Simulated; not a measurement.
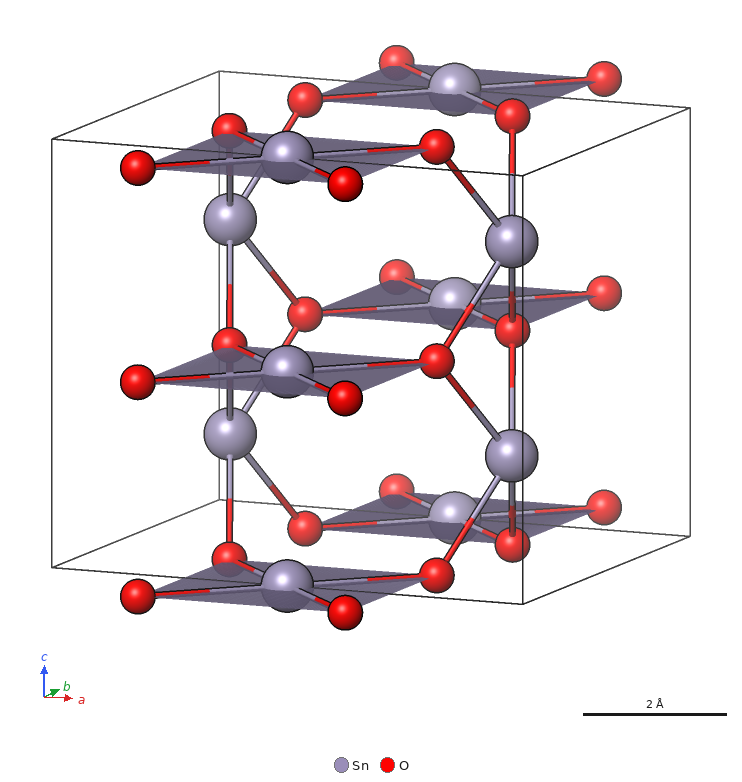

The structure as given in the input (polyhedral view of the cell of the calculation, seen slightly off an axis; polyhedra are completed across the faces of the cell). An atom can appear more than once, as a periodic image.

# Run report: Sn$_{3}$O$_{4}$, band-structure calculation

Sn$_{3}$O$_{4}$ (14 atoms in the cell), computed with DFT PBE, scalar-relativistic, plane waves, PAW, no spin polarisation.

The structure derives from a Materials Project entry.

**Input**
```yaml
crystal:
  lattice:
    - [7.1964842961, 0.0, 0.0066358092]
    - [0.0, 5.8453674264, 0.0]
    - [-0.0068955044, 0.0, 6.0986465812]
  atoms:
    - { symbol: Sn, position: [0.7989685329, 0.5000002812, 0.2500171672] }
    - { symbol: Sn, position: [0.2010314671, 0.5000002812, 0.2499828328] }
    - { symbol: Sn, position: [0.2010314671, 0.4999997188, 0.7499828328] }
    - { symbol: Sn, position: [0.7989685329, 0.4999997188, 0.7500171672] }
    - { symbol: Sn, position: [0.5, 0.0, 0.0] }
    - { symbol: Sn, position: [0.5, 0.0, 0.5] }
    - { symbol: O, position: [0.7200340219, 0.2739681735, 1.0000024881] }
    - { symbol: O, position: [0.2799659781, 0.2739681735, 0.4999975119] }
    - { symbol: O, position: [0.2799659781, 0.7260318265, -2.4881e-06] }
    - { symbol: O, position: [0.7200340219, 0.7260318265, 0.5000024881] }
    - { symbol: O, position: [0.2797176766, 0.2737734248, -1.9194e-06] }
    - { symbol: O, position: [0.7202823234, 0.2737734248, 0.5000019194] }
    - { symbol: O, position: [0.7202823234, 0.7262265752, 1.0000019194] }
    - { symbol: O, position: [0.2797176766, 0.7262265752, 0.4999980806] }
basis:
  ecutwfc: 420
kpoints:
  mp_grid: { grid: [6, 6, 6] }
  band_path:
    path:
      - [0.0, 0.0, 0.0]
      - [0.0, 0.5, 0.0]
      - [0.0, 0.5, 0.5]
      - [0.0, 0.0, 0.5]
      - [0.0, 0.0, 0.0]
      - [-0.5, 0.0, 0.5]
      - [-0.5, 0.5, 0.5]
      - [0.0, 0.5, 0.0]
      - [-0.5, 0.5, 0.0]
      - [-0.5, 0.0, 0.0]
      - [0.0, 0.0, 0.0]
    npoints: 10
hamiltonian:
  xc: pbe
scf:
  occupations: { method: gaussian, width: 0.1 }
  n_extra_bands: 35
output:
  forces: true
  stress: true
  eigenvalues: true
  populations: true
  dos: { projected: true, de: 0.02, nscf_kmesh: { grid: [9, 9, 9] } }
  bader: false
  write_density: true
  write_potential: true
  elf: true
  volumetric_format: npy
```

Hardware: 4 threads of Intel Xeon @ 2.50GHz (Skylake/Cascade Lake), 189 GiB of memory available, shared host.

Launched with:
```bash
dft run input.yaml --threads 4 --pin off --max-ram 10240MiB --backend cpu --events-out ev --progress --plain --runs-dir out
```

**What the program printed**
```
scf.n_extra_bands = 35 over 66 filled bands (N_el = 132.0): the run solves 101 bands
Engine: dft, x86_64-unknown-linux-gnu
Pseudopotentials: kind: paw
Pseudopotential: Sn, paw, valence charge 14, recommended cutoff 420 eV (normal), Sn.paw
Pseudopotential: O, paw, valence charge 6, recommended cutoff 420 eV (normal), O.paw
Functional definition: PBE
  parameter kappa = 0.804
  parameter beta = 0.06672455060314922
  exchange = pbe_x(kappa = kappa, mu = beta*pi^2/3)
  correlation = pbe_c(beta = beta)
Crystal: 14 atoms, lattice volume = 256.547 Å³
Basis set: ecut = 420 eV, 4995 PW (Γ), exchange–correlation on 100×80×90 points (8 copies of the dense FFT grid, shifted against one another)
Bands: 101, of which v1, the nominal top of the filled ones, is band 66 counted from 1 (65 counted from 0)
Symmetry: 4 space group operations
Space group: P2/c (ITA 13), of the structure as read, at distance tolerance 6.4e-5 Å
k-points: 80 of 216
Non-local potential: Sn, projectors of the file, l = 0: 2, l = 1: 2, l = 2: 2, l = 3: 2
Non-local potential: O, projectors of the file, l = 0: 2, l = 1: 2, l = 2: 1
PAW form: soft (Blöchl's): semilocal exchange-correlation on the pseudo side does not see the compensation charge
PAW one-centre angular grid: Sn, 590 points (default); XC on 64 Gauss nodes
PAW one-centre angular grid: O, 110 points (default); XC on 64 Gauss nodes
Initial density: superposition of atomic densities (neutral atoms: chi_scale 0, normalization atom), corrected by the library's trained network
Initial wavefunctions: pseudopotential atomic-orbital guess
Functional: x = pbe(κ = 0.804, μ = 0.2195149727645171), c = pbe(β = 0.06672455060314922)
SCF iter   1: F=—  HF=-40681.215493 eV  |F-HF|=—  |Δ(HF+E_count)|=         —  Δρ=3.46e-3  dr2=4.12e-2  ethr=1.77e-3  ⟨swp⟩=5.3  Hψ=34369  notcnv=0  defer=1408
preconditioner: auto → Resta (q_TF=auto, 2.442 Å⁻¹)  ε∞=2.5  [insulator: Δε(μ)=0.178 eV  Ē_g=21.475 eV  σ=0.100 eV  W_gap=0.77  n_scr=64 (ndim 8)  ℏωp=26.6 eV  f_vac=0.166  D(μ)=0.20/eV (n_scr^D=0)  ε∞_Penn≈2.5]
SCF iter   2: F=—  HF=-40681.211945 eV  |F-HF|=—  |Δ(HF+E_count)|=   3.55e-3  Δρ=1.83e-3  dr2=9.87e-3  ethr=3.12e-5  ⟨swp⟩=1.5  Hψ=9810  notcnv=0  defer=1550
SCF iter   3: F=—  HF=-40681.211902 eV  |F-HF|=—  |Δ(HF+E_count)|=   4.30e-5  Δρ=3.11e-4  dr2=3.56e-4  ethr=7.48e-6  ⟨swp⟩=2.0  Hψ=8036  notcnv=0  defer=1550
SCF iter   4: F=—  HF=-40681.212042 eV  |F-HF|=—  |Δ(HF+E_count)|=   1.39e-4  Δρ=1.13e-4  dr2=3.79e-5  ethr=2.70e-7  ⟨swp⟩=2.0  Hψ=10885  notcnv=0  defer=1550
SCF iter   5: F=—  HF=-40681.211514 eV  |F-HF|=—  |Δ(HF+E_count)|=   5.28e-4  Δρ=1.42e-4  dr2=4.98e-5  ethr=2.87e-8  ⟨swp⟩=2.0  Hψ=8706  notcnv=0  defer=1550
SCF iter   6: F=—  HF=-40681.211508 eV  |F-HF|=—  |Δ(HF+E_count)|=   6.17e-6  Δρ=6.06e-5  dr2=9.35e-6  ethr=2.87e-8  ⟨swp⟩=2.0  Hψ=8643  notcnv=0  defer=1550
SCF iter   7: F=—  HF=-40681.211507 eV  |F-HF|=—  |Δ(HF+E_count)|=   8.09e-7  Δρ=2.18e-5  dr2=1.08e-6  ethr=7.08e-9  ⟨swp⟩=2.0  Hψ=7681  notcnv=0  defer=1550
SCF iter   8: F=-40681.211507 eV  HF=-40681.211507 eV  |F-HF|=3.71e-8  |Δ(HF+E_count)|=   1.57e-7  Δρ=3.99e-6  dr2=5.30e-8  ethr=7.58e-11  ⟨swp⟩=18.9  Hψ=75946  notcnv=0
SCF 1 converged in 8 iterations: F = -40681.211507 eV  dr2 = 5.30e-8
  greatest PAW one-centre occupation: 0.995 electrons in one spin orbital (limit 2), on the Sn atom at site 3 (counted from 0), in its partial waves of l = 2
```

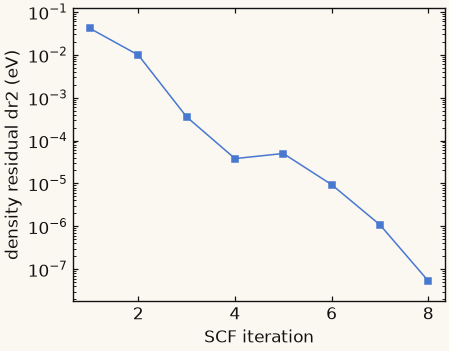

Convergence of the self-consistent field: density residual dr2 against the SCF iteration. The residual falls almost steadily, with no more than small rises.

```
NSCF: frozen V_eff on 101 k-points
NSCF: frozen V_eff on 205 k-points
SCF converged after 8 iterations
Free energy (F): -40681.211507 eV
Harris-Foulkes:  -40681.211507 eV  (|F-HF|=3.71e-8)
Internal energy: -40681.210386 eV  (E = F + TS)
E sigma→0 (E₀):  -40681.210946 eV
Entropy (-TS):   -0.001121 eV (-0.080 meV/atom)
Fermi energy:    7.043468 eV
--- Per-component energies (eV) ---
  E_band       = -849.399800
  E_kinetic    = 2518.024892
  E_local      = -10865.286636  (includes V_loc(G=0)·N_el)
  E_nonlocal   = 199.678098
  E_hartree    = 5540.581378
  E_xc         = -2873.095431
  E_vxc        = -1315.722940  (∫ρ·V_xc dr)
  E_paw        = -26114.591639  (= ΣΔE_a)
  E_vpaw       = -2467.266641  (= ΣTr[D̂ρ^β])
  E_aug_tail   = 0.019185  (compensation charges beyond the density's cutoff)
  E_ewald      = -9086.540233
  E_smearing   = -0.001121  (= −TS)
  E_closure    = -0.000000  (closes the sum)
  Σ components = -40681.211507   (vs F -40681.211507, Δ=0.00e0)
--- Forces (eV/Å), atoms counted from 1 ---
  atom   1  Sn     0.00040249     0.00000502     0.00002544
  atom   2  Sn    -0.00040249     0.00000502    -0.00002544
  atom   3  Sn    -0.00040249    -0.00000502    -0.00002544
  atom   4  Sn     0.00040249    -0.00000502     0.00002544
  atom   5  Sn    -0.00000000     0.00000000    -0.00000000
  atom   6  Sn     0.00000000     0.00000000    -0.00000000
  atom   7  O     -0.00116878    -0.00211295    -0.00007886
  atom   8  O      0.00116878    -0.00211295     0.00007886
  atom   9  O      0.00116878     0.00211295     0.00007886
  atom  10  O     -0.00116878     0.00211295    -0.00007886
  atom  11  O      0.00215959    -0.00149693     0.00005270
  atom  12  O     -0.00215959    -0.00149693    -0.00005270
  atom  13  O     -0.00215959     0.00149693    -0.00005270
  atom  14  O      0.00215959     0.00149693     0.00005270
  max |Σ_I F_I| component: 0.00e0 eV/Å
--- Stress (GPa, compression-positive) ---
       -0.008293       0.000000       0.005508
        0.000000       0.003038      -0.000000
        0.005508      -0.000000      -0.018714
  P = ⅓ Tr σ = -0.0080 GPa (-0.080 kbar)
--- Band table (eV; the first three rows and the last of 80) ---
  k-point 0: bands = ["-14.9659", "-14.9468", "-14.8553", "-14.7134", "-14.5868", "-14.4745", "-14.4455", "-14.4350", "-14.3856", "-14.3441", "-14.3360", "-14.2941", "-14.2712", "-14.2616", "-14.2440", "-14.2400", "-14.2072", "-14.1883", "-14.1027", "-14.0700", "-13.9553", "-13.9493", "-13.8937", "-13.7937", "-13.7904", "-13.7737", "-13.7604", "-13.6730", "-13.6712", "-13.6322", "-11.6511", "-11.3850", "-11.0110", "-10.9185", "-10.7749", "-10.3640", "-9.6337", "-9.2923", "-2.2476", "-1.2133", "-0.2352", "-0.0951", "0.0562", "1.2546", "1.4709", "1.9354", "2.2207", "2.2754", "2.4041", "3.3739", "3.6652", "3.7787", "3.8570", "3.9072", "3.9906", "4.3300", "4.6921", "4.7391", "4.9219", "4.9722", "5.0912", "5.3752", "5.4547", "5.6408", "6.6779", "6.7319", "7.1769", "7.4288", "9.6870", "9.7097", "9.8070", "10.6254", "11.1381", "12.7123", "12.7623", "12.8913", "13.2262", "13.5115", "13.7813", "13.9879", "14.0908", "14.8296", "15.2937", "15.3921", "15.5812", "15.8897", "15.9641", "16.5067", "16.6972", "17.1419", "17.2869", "17.6942", "18.0689", "18.1895", "18.3193", "18.3988", "18.5610", "19.1250", "19.5210", "20.2056", "20.4821"]
  k-point 1: bands = ["-14.9331", "-14.9130", "-14.8256", "-14.6788", "-14.5836", "-14.4667", "-14.4531", "-14.4487", "-14.4306", "-14.3379", "-14.3357", "-14.3103", "-14.3010", "-14.2658", "-14.2428", "-14.2426", "-14.2161", "-14.1933", "-14.1284", "-14.1036", "-13.9405", "-13.9332", "-13.8955", "-13.7858", "-13.7826", "-13.7727", "-13.7613", "-13.6813", "-13.6794", "-13.6536", "-11.6139", "-11.3567", "-11.0612", "-10.9537", "-10.6929", "-10.2892", "-9.7078", "-9.3633", "-2.1696", "-1.1613", "-0.1714", "-0.1413", "0.0753", "1.2947", "1.4058", "2.0736", "2.3284", "2.3623", "2.3655", "3.3161", "3.5076", "3.5857", "3.6958", "3.9045", "4.0351", "4.6333", "4.6418", "4.6591", "4.6987", "4.8032", "5.1108", "5.3556", "5.4671", "5.6276", "5.6886", "7.1068", "7.7556", "8.0465", "9.7976", "9.8559", "9.9506", "10.6588", "11.2517", "12.5640", "12.6108", "12.8777", "13.2475", "13.5074", "13.9822", "14.0392", "14.1046", "14.2613", "14.6330", "15.2072", "15.4748", "15.9203", "16.0615", "16.1689", "16.5728", "17.0990", "17.4062", "17.7960", "18.2149", "18.2411", "18.4170", "18.4751", "18.8324", "19.4410", "19.9079", "20.1485", "20.6939"]
  k-point 2: bands = ["-14.8398", "-14.8174", "-14.7481", "-14.5955", "-14.5880", "-14.5517", "-14.5372", "-14.4546", "-14.4430", "-14.3544", "-14.3426", "-14.3387", "-14.3073", "-14.2652", "-14.2544", "-14.2493", "-14.2203", "-14.2161", "-14.1912", "-14.1758", "-13.9241", "-13.9009", "-13.8736", "-13.7702", "-13.7640", "-13.7638", "-13.7612", "-13.7120", "-13.7038", "-13.7015", "-11.5090", "-11.2778", "-11.1918", "-11.0462", "-10.4755", "-10.0887", "-9.9103", "-9.5565", "-1.9432", "-1.2554", "-0.0535", "0.0435", "0.1182", "1.0547", "1.4990", "2.4210", "2.4667", "2.4686", "2.7566", "2.7612", "3.2100", "3.2358", "3.7732", "3.8228", "4.0500", "4.1575", "4.5073", "4.5125", "4.5345", "4.5948", "5.1618", "5.3025", "5.5004", "5.5924", "5.7189", "6.8616", "8.4497", "9.5395", "9.6341", "10.1773", "10.5937", "10.7786", "11.6049", "12.1574", "12.4023", "12.7791", "12.9768", "13.3057", "13.5790", "13.7823", "13.8625", "14.0028", "14.2948", "14.4437", "14.6945", "16.1177", "16.1673", "16.3445", "16.9826", "17.2005", "17.9188", "17.9436", "17.9857", "18.3408", "18.5258", "18.7459", "19.3914", "19.4450", "20.4886", "20.5357", "20.5799"]
  k-point 79: bands = ["-14.6837", "-14.6837", "-14.6766", "-14.6766", "-14.6658", "-14.6658", "-14.4917", "-14.4917", "-14.4046", "-14.4046", "-14.3444", "-14.3444", "-14.2645", "-14.2645", "-14.2583", "-14.2583", "-14.2580", "-14.2580", "-14.2077", "-14.2077", "-13.9663", "-13.9663", "-13.7709", "-13.7709", "-13.7663", "-13.7663", "-13.7349", "-13.7349", "-13.7314", "-13.7314", "-11.2151", "-11.2151", "-10.9544", "-10.9544", "-10.2769", "-10.2769", "-10.1766", "-10.1766", "-0.6050", "-0.6050", "0.1221", "0.1221", "0.2045", "0.2045", "1.8949", "1.8949", "2.3745", "2.3745", "2.7431", "2.7431", "2.9404", "2.9404", "3.4565", "3.4565", "3.6732", "3.6732", "3.6739", "3.6739", "4.7775", "4.7775", "4.9044", "4.9044", "6.0143", "6.0143", "6.8797", "6.8797", "9.1154", "9.1154", "11.2715", "11.2715", "11.4561", "11.4561", "11.7192", "11.7192", "11.8214", "11.8214", "12.4663", "12.4663", "13.0090", "13.0090", "13.5663", "13.5663", "15.0845", "15.0845", "16.5742", "16.5742", "17.0136", "17.0136", "17.4455", "17.4455", "17.9081", "17.9081", "18.1352", "18.1352", "18.1778", "18.1778", "19.9410", "19.9410", "19.9947", "19.9947", "20.1899"]
--- Löwdin populations: 14 sites ---
  site symbol       q [e]
     0     Sn     12.7502
     1     Sn     12.7502
     2     Sn     12.7502
     3     Sn     12.7502
     4     Sn     13.0513
     5     Sn     13.0513
     6      O      6.7791
     7      O      6.7791
     8      O      6.7791
     9      O      6.7791
    10      O      6.7791
    11      O      6.7791
    12      O      6.7791
    13      O      6.7791
  spilling = 0.005025 (of n_electrons = 132.000000)
```

**File populations.tsv**
```
# site	symbol	l	j	q
# orbitals = lowdin
# n_electrons = 132.000000
# spilling = 0.005025
0	Sn	0_5S	-	1.139102
0	Sn	1_5P	-	1.620377
0	Sn	2_4D	-	9.990764
1	Sn	0_5S	-	1.139102
1	Sn	1_5P	-	1.620377
1	Sn	2_4D	-	9.990764
2	Sn	0_5S	-	1.139102
2	Sn	1_5P	-	1.620377
2	Sn	2_4D	-	9.990764
3	Sn	0_5S	-	1.139102
3	Sn	1_5P	-	1.620377
3	Sn	2_4D	-	9.990764
4	Sn	0_5S	-	1.352914
4	Sn	1_5P	-	1.703519
4	Sn	2_4D	-	9.994895
5	Sn	0_5S	-	1.352914
5	Sn	1_5P	-	1.703519
5	Sn	2_4D	-	9.994895
6	O	0_2S	-	1.779665
6	O	1_2P	-	4.999464
7	O	0_2S	-	1.779665
7	O	1_2P	-	4.999464
8	O	0_2S	-	1.779665
8	O	1_2P	-	4.999464
9	O	0_2S	-	1.779665
9	O	1_2P	-	4.999464
10	O	0_2S	-	1.779794
10	O	1_2P	-	4.999356
11	O	0_2S	-	1.779794
11	O	1_2P	-	4.999356
12	O	0_2S	-	1.779794
12	O	1_2P	-	4.999356
13	O	0_2S	-	1.779794
13	O	1_2P	-	4.999356
```

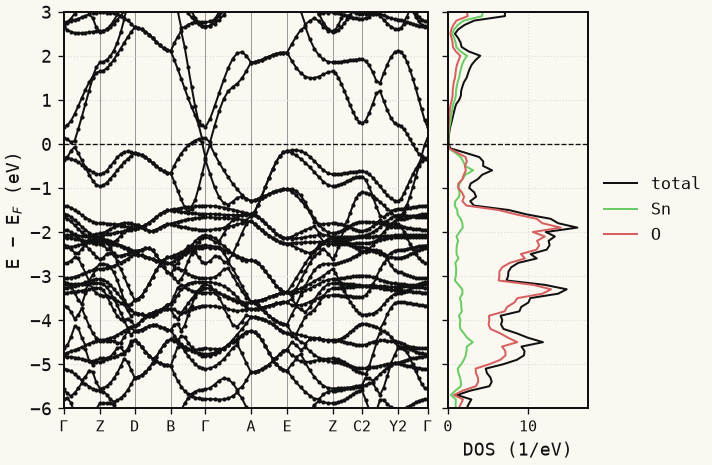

Band structure along Γ–Z–D–B–Γ–A–E–Z–C2–Y2–Γ and density of states (projected on Löwdin-orthogonalised atomic shells), with energies from the Fermi level. Bands cross the Fermi level: a metal at this level of theory.

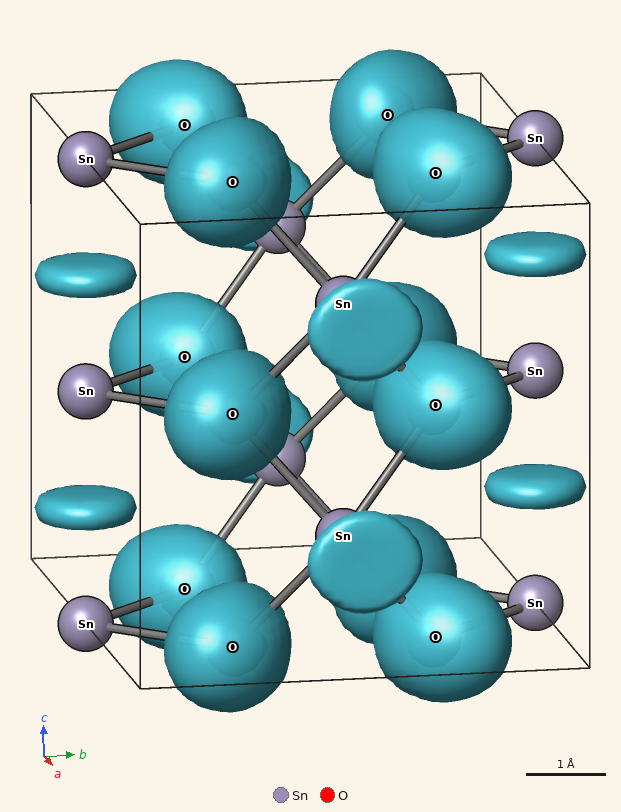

Isosurface of the electron localisation function at 0.7 (cyan), seen slightly off an axis. Core shells and regions of very low density are left out. Sticks mark near contacts. The outline is the calculation cell. Values along some short contacts: Sn–O (2.10 Å): the ELF is about 0.25 at the midpoint; a polar contact without a shared pair, in a metal. Sn–Sn (2.89 Å): the ELF peaks at about 0.80 between the atoms (a covalent bond). The plotted fields are those of the smooth pseudo-waves, so they aren't physical inside the PAW spheres.

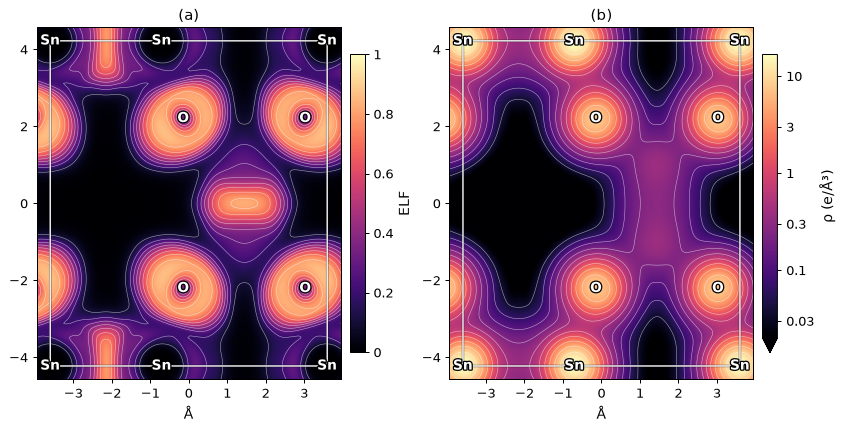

(a) ELF; (b) valence charge density (pseudo) on the (011̄) plane of the calculation cell. Atoms in the plane: Sn and O. Sn–O (2.10 Å): the density is about 0.63 e/Å³ at the midpoint; the ELF is about 0.25 at the midpoint (no shared pair; the contact is polar). The density dies away to nearly zero in the voids.

**Results in brief**

```csv
quantity,value
outcome,converged
space group (tolerance 0.01 Å),Pmmm (47)
electrons treated,132
free energy,−40681.2115 eV
Fermi energy,7.043 eV
gap on the k-point mesh,none (metallic)
pressure,−0.01 GPa
largest force (length of the vector),0.003 eV/Å
wall time,3.9 min (CPU time 15 min)
peak memory,3.1 GiB
```
